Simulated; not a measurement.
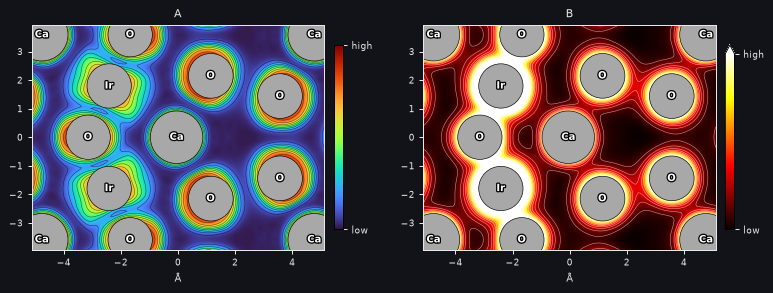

CaIrO$_{3}$: 2 fields on the (100) plane of the conventional cell, with unlabelled colour scales. Grey discs cover the atomic cores.

Space group Cmcm; computed without spin polarisation.

Level of theory: DFT LDA, scalar-relativistic, plane waves, PAW.

### Match the panels to the quantities (electron localisation function and valence pseudo-density).

Panel A: electron localisation function. Panel B: valence pseudo-density. From the grid: Ir–O (1.94 Å): ρ at the midpoint is about 1 e/Å³; the ELF peaks at about 0.80 in the valence shell of O, 0.6 Å from its nucleus, and is about 0.20 at the midpoint; no localised pair shows between them.

Cost: the LDA cell relaxation behind this (10 atoms in its input) took 20 s on 4 threads of AMD EPYC 9R45 (Zen 5), with a peak memory of 1 GiB. The host was shared, so the time is rough. The program was a development build.
